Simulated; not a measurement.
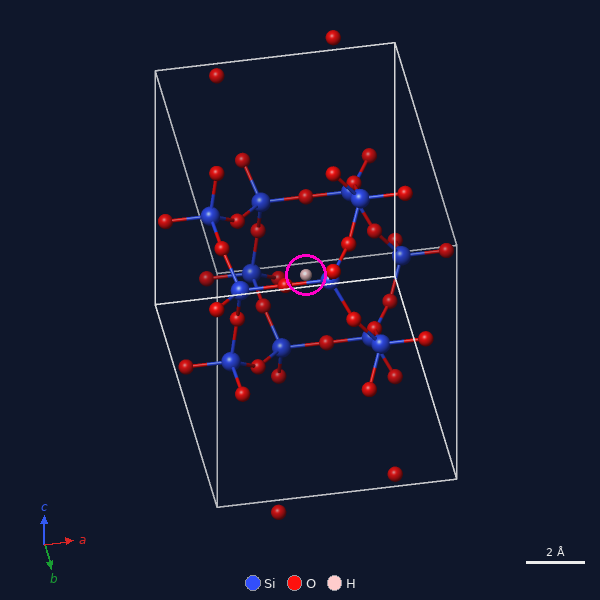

The figure gives a ball-and-stick picture of the atoms, viewed from a general direction. The lines enclose the supercell; boundary atoms appear with their images. The host is SiO2, in a cell of 36 sites, and the cell is neutral. A ring marks the defect's site.

### What kind of defect was put in?

An interstitial hydrogen atom. It has no bonds drawn to it.

Electronic-structure method: DFT PBE, scalar-relativistic, plane waves, PAW. Parameters: plane-wave cutoff 420 eV, Brillouin-zone sampling on a 2×2×2 mesh, Gaussian smearing of 0.01 eV, collinear spins.

### Is there a net moment in the defective cell?

Yes, a net moment of 1.0 μB per cell in this solution.

The atoms were relaxed in the host's cell with the program, DFT PBE, scalar-relativistic, plane waves, PAW.

Run time: the PBE relaxation behind this (37 atoms in its input) took 91 s of wall time on 4 threads of Arm Neoverse V2, with a peak memory of 2.3 GiB. The machine was shared, and the program was a development build.
